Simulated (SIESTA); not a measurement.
# NiSi2: 7 runs along one coordinate

System: NiSi2 (Fm-3m, 3 atoms in the cell).
Method: Kohn-Sham DFT of a periodic cell, LDA, PseudoDojo 0.4 standard, converted to PSML, spin-polarised (SIESTA 5.4.2).

The 7 runs differ only in the geometry, by an even scaling of the cell at fixed fractional positions. The structure derives from an entry of the Crystallography Open Database.

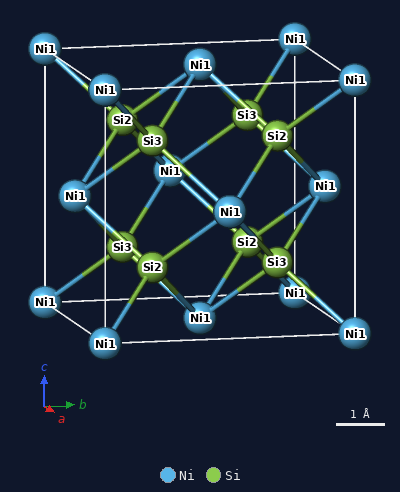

Figure 1. The structure of run 4 (ball-and-stick view of the cell 4 times as large as that of the calculation, set on its symmetry axes, seen slightly off an axis; atoms are numbered from 1 in the order of the input). An atom can appear more than once, as a periodic image.

### Input of run 4
```
SystemName                      Si2Ni
SystemLabel                     Si2Ni
NumberOfSpecies                 2
NumberOfAtoms                   3
%block ChemicalSpeciesLabel
  1  28 Ni
  2  14 Si
%endblock ChemicalSpeciesLabel

LatticeConstant                 1.0 Ang
%block LatticeVectors
     0.0000000000     2.7030000000     2.7030000000
     2.7030000000     0.0000000000     2.7030000000
     2.7030000000     2.7030000000     0.0000000000
%endblock LatticeVectors
AtomicCoordinatesFormat         Fractional
%block AtomicCoordinatesAndAtomicSpecies
     0.0000000000     0.0000000000     0.0000000000  1  Ni
     0.7500000000     0.7500000000     0.7500000000  2  Si
     0.2500000000     0.2500000000     0.2500000000  2  Si
%endblock AtomicCoordinatesAndAtomicSpecies

%block kgrid.MonkhorstPack
    7   0   0  0.0
    0   7   0  0.0
    0   0   7  0.0
%endblock kgrid.MonkhorstPack
XC.Functional                   LDA
XC.Authors                      PW92
PAO.BasisSize                   DZP
PAO.EnergyShift                 0.003 Ry
Mesh.Cutoff                     800 Ry
Spin                            polarized
%block DM.InitSpin
    1   1.000
    2   0.000
    3   0.000
%endblock DM.InitSpin
OccupationFunction              FD
ElectronicTemperature           0.05 eV
MaxSCFIterations                200
SCF.MustConverge                false
SCF.Mixer.Method                Pulay
SCF.Mixer.Weight                0.1
SCF.Mixer.History               10
SCF.DM.Tolerance                5.0e-05
SCF.H.Tolerance                 1.0e-03 eV
WriteForces                     true
Charge.Mulliken                 end
%block PAO.Basis
  Ni 5
  n=3 0 2
    2.442 0.000
  n=4 0 2
    7.025 0.000
  n=3 1 2
    2.721 0.000
  n=4 1 1
    7.025
  n=3 2 2
    4.458 0.000
%endblock PAO.Basis
```

Command:
```bash
siesta < Si2Ni.fdf > Si2Ni.out 2>&1
```

Run 5 differs from it as follows:
```diff
-     0.0000000000     2.7030000000     2.7030000000
-     2.7030000000     0.0000000000     2.7030000000
-     2.7030000000     2.7030000000     0.0000000000
+     0.0000000000     2.7209011839     2.7209011839
+     2.7209011839     0.0000000000     2.7209011839
+     2.7209011839     2.7209011839     0.0000000000
```

### Results, with one run withheld

```tsv
run	volume per atom (Å³)	free energy per atom, from the lowest run given (meV)	pressure (GPa)
1	12.376	5.64	5.56
2	12.639	0.00	1.43
3	12.902	0.64	−2.16
4	13.166	6.93	−5.37
5	13.429	?	?
6	13.692	33.99	−10.78
7	13.956	53.59	−12.96
```

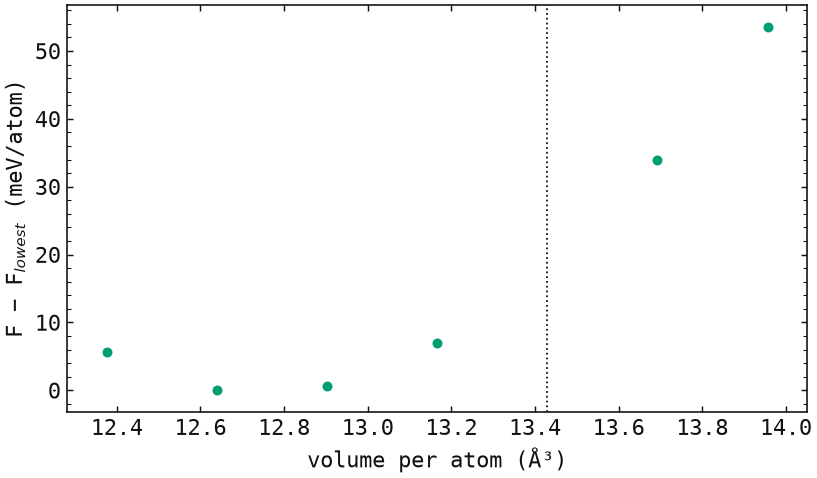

Figure 2. Free energy per atom of the runs given; the dotted line marks run 5.

What should run 5 give?

A cubic polynomial in V^(−2/3) (the Birch–Murnaghan form), fitted to the 6 runs given, misses them by at most 0.04 meV per atom. With x = V^(−2/3) − 0.17993 Å⁻², it reads F = 4.9581 − 3190.7 x + 4.635e+05 x² + 1.2163e+06 x³ (meV per atom). At run 5 it gives 18.26 meV per atom, and the run itself gives 18.27. The slope of the fit gives a pressure −dF/dV of −8.27 GPa there, and the run prints −8.24 GPa. The fit has its minimum at 12.740 Å³ per atom, where V d²F/dV² gives 179 GPa: the bulk modulus at this level, since symmetry fixes the shape and the positions.

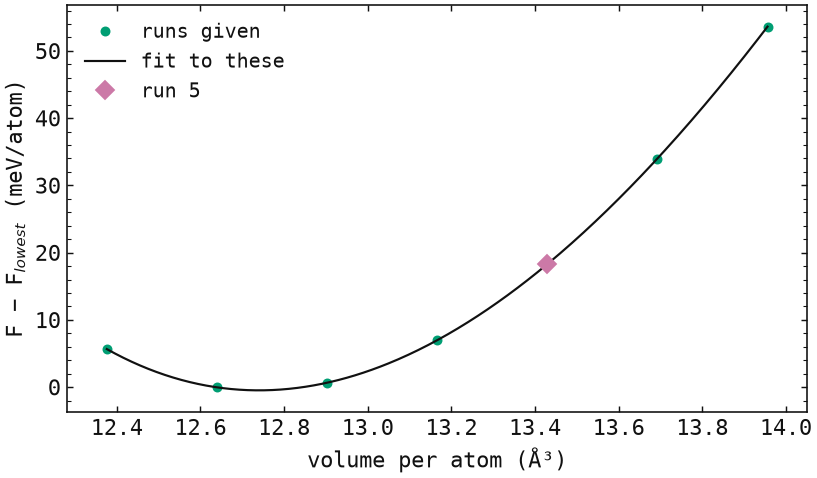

Figure 3. The fit and the withheld run.

### Some lines of the output (run 5)
```
[...]
outcell: Cell volume (Ang**3)        :     40.2873
stepf: Fermi-Dirac step function
siesta: Etot    =     -4788.730428
siesta: FreeEng =     -4788.736465
        iscf     Eharris(eV)        E_KS(eV)     FreeEng(eV)     dDmax    Ef(eV) dHmax(eV)
siesta: E_KS(eV) =            -4795.1445
siesta: E_KS - E_eggbox =     -4795.1445
siesta: Etot    =     -4795.144540
siesta: FreeEng =     -4795.151618
siesta:         Fermi =      -5.237157
siesta: Cell volume =         40.287313 Ang**3
    Orbital volume contribution        =           3.007323 eV
```

Notes: Points of doubt noted for this run: mulliken charges of long orbitals. With a small basis of atomic orbitals these values can differ much from converged plane-wave results.

Timing: 7 timed runs behind this (LDA single point; inputs of 3 atoms) took 1.9 to 2.7 min of wall time each (median 2.3 min), on one thread of Intel Xeon 6975P-C (Granite Rapids). Launch command of the longest: `siesta Si2Ni.fdf > Si2Ni.out 2>&1`. The hosts were shared, so the times are rough.
